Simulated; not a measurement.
CoSi32 (cell with a defect)

Input file:

```
crystal:
  lattice:
    - [5.4700937548, 5.4700937548, 5.4700937548]
    - [5.4700937548, -5.4700937548, -5.4700937548]
    - [-5.4700937548, 5.4700937548, -5.4700937548]
  atoms:
    - { symbol: Si, position: [0.75, 0.75, 0.25] }
    - { symbol: Si, position: [0.0, 0.75, 0.0] }
    - { symbol: Si, position: [0.75, 0.5, 0.5] }
    - { symbol: Si, position: [0.25, 0.75, 0.75] }
    - { symbol: Si, position: [0.0, 0.5, 0.25] }
    - { symbol: Si, position: [0.5, 0.75, 0.5] }
    - { symbol: Si, position: [0.25, 0.5, 0.0] }
    - { symbol: Si, position: [0.75, 0.25, 0.75] }
    - { symbol: Si, position: [0.0, 0.25, 0.5] }
    - { symbol: Si, position: [0.5, 0.5, 0.75] }
    - { symbol: Si, position: [0.75, 0.0, 0.0] }
    - { symbol: Si, position: [0.25, 0.25, 0.25] }
    - { symbol: Si, position: [0.5, 0.25, 0.0] }
    - { symbol: Si, position: [0.0, 0.0, 0.75] }
    - { symbol: Si, position: [0.25, 0.0, 0.5] }
    - { symbol: Si, position: [0.5, 0.0, 0.25] }
    - { symbol: Si, position: [0.5, 0.75, 0.25] }
    - { symbol: Si, position: [0.75, 0.75, 0.0] }
    - { symbol: Si, position: [0.5, 0.5, 0.5] }
    - { symbol: Si, position: [0.0, 0.75, 0.75] }
    - { symbol: Si, position: [0.75, 0.5, 0.25] }
    - { symbol: Si, position: [0.25, 0.75, 0.5] }
    - { symbol: Si, position: [0.0, 0.5, 0.0] }
    - { symbol: Si, position: [0.5, 0.25, 0.75] }
    - { symbol: Si, position: [0.75, 0.25, 0.5] }
    - { symbol: Si, position: [0.25, 0.5, 0.75] }
    - { symbol: Si, position: [0.5, 0.0, 0.0] }
    - { symbol: Si, position: [0.0, 0.25, 0.25] }
    - { symbol: Si, position: [0.25, 0.25, 0.0] }
    - { symbol: Si, position: [0.75, 0.0, 0.75] }
    - { symbol: Si, position: [0.0, 0.0, 0.5] }
    - { symbol: Si, position: [0.25, 0.0, 0.25] }
    - { symbol: Co, position: [0.0089547886, 0.0121219534, -0.0036471589], spin: 3.0 }
basis:
  ecutwfc: 420
  xc_grid: 2
kpoints:
  mp_grid: { grid: [2, 2, 2], shift: [0.5, 0.5, 0.5] }
hamiltonian:
  xc: pbe
scf:
  occupations: { method: gaussian, width: 0.02 }
output:
  forces: true
  stress: false
  eigenvalues: true
  populations: true
  write_density: true
  write_potential: true
  elf: true
  volumetric_format: npy
magnetization:
  spin_polarized: true
relax:
  adjacent_minimum: "off"
  f_tol: 0.02
  max_steps: 60
```

Run with:

```sh
dft run input.yaml --threads 8 --pin off --max-ram 20480MiB --backend cpu --events-out ev --progress --plain --runs-dir out
```

The fields are those of the relaxed geometry.

Spin-polarised.

Level of theory: DFT PBE, scalar-relativistic, plane waves, PAW.

In a PAW calculation such maps are meaningful between the atoms, not at the nuclei.

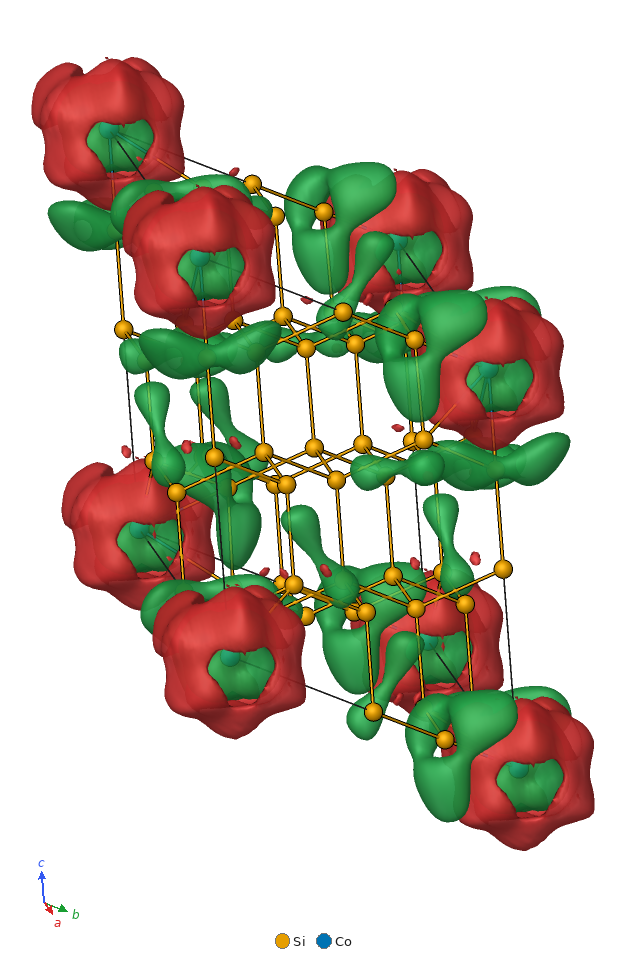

Figure 1. Isosurfaces of the spin density at +0.003 (green) and −0.003 e/Å³ (red), seen slightly off an axis. Sticks mark near contacts.

Where is the spin, and how is it ordered?

The largest spin moments sit on Co: +0.9 μB in one cell of 33 atoms: a single local moment. The cell of the calculation (33 atoms) carries 1.0 μB of net spin moment.

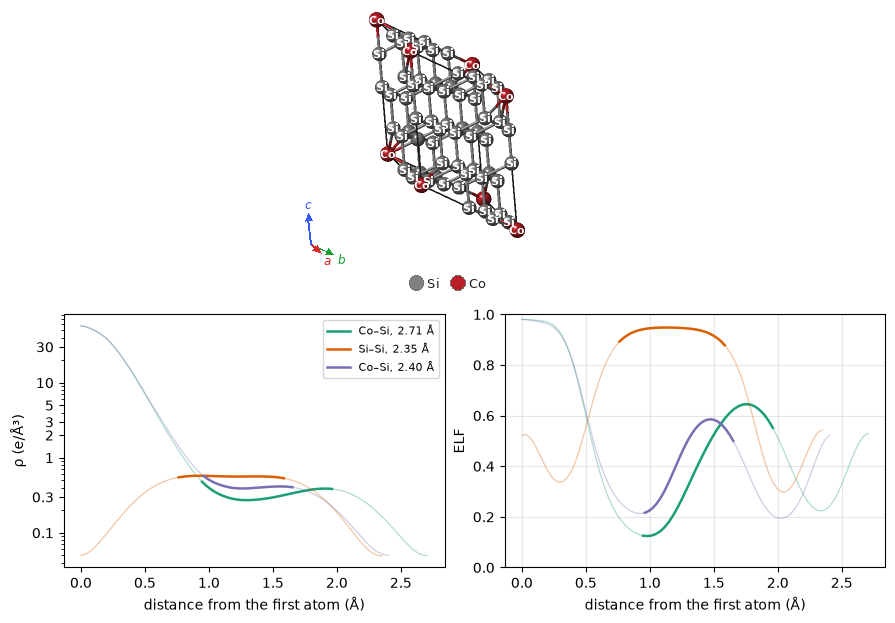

Figure 2. Valence pseudo-density and ELF along straight lines between neighbouring atoms. Thin, pale parts lie inside the atomic spheres. The structure is drawn too.

What can be read from the curves?

Co–Si (2.71 Å): ρ is about 0.27 e/Å³ halfway; the ELF peaks at about 0.65 in the valence shell of Si, 0.9 Å from its nucleus, and is about 0.40 at the midpoint.
Si–Si (2.35 Å): ρ is about 0.56 e/Å³ halfway; the ELF peaks at about 0.95 between the atoms.
Co–Si (2.40 Å): ρ at the midpoint is about 0.39 e/Å³; the ELF peaks at about 0.60 in the valence shell of Si, 0.9 Å from its nucleus, and is about 0.40 at the midpoint.

Cost: the PBE relaxation behind this (33 atoms in its input) needed 23 s on 8 threads of AMD EPYC 9R45 (Zen 5), with a peak memory of 2.8 GiB. The host was shared, and the program was a development build.
